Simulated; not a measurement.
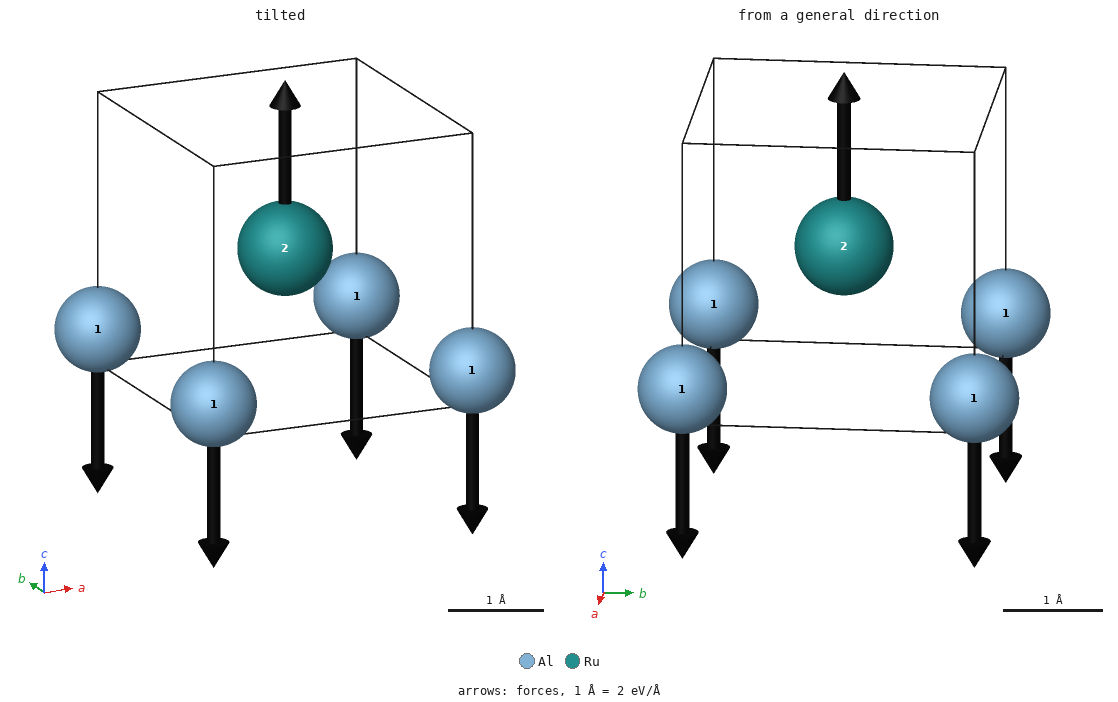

This spheres-only model is shown slightly off an axis and from a general direction. The simulation cell is outlined; an atom on or near a face, edge or corner is repeated at each equivalent position. The arrows are the computed forces on the atoms.

System: AlRu. Run with DFT PBEsol, scalar-relativistic, plane waves, PAW and these settings: plane waves up to 420 eV, k-point mesh 12×12×12, Gaussian smearing of 0.1 eV, no spin polarisation.

Is this an equilibrium geometry?

No. The atoms still feel forces of up to about 2.8 eV/Å, far above a usual threshold of 0.01 to 0.03 eV/Å.

On which atom is the force largest?

Al1 and Ru2, about 2.8 eV/Å.

The model was built from a structure as deposited in the Crystallography Open Database. The cell was then strained or its atoms displaced on purpose. The program was used for an electronic-structure calculation on it.

Run time: the PBEsol single point behind this (2 atoms in its input) took 3.2 s (wall time) on one thread (processor not recorded). Launch command: `dft run input.yaml --threads 1 --pin off --max-ram 1331MiB --backend cpu --events-out ev --progress --plain --runs-dir out`. The program was a development build.
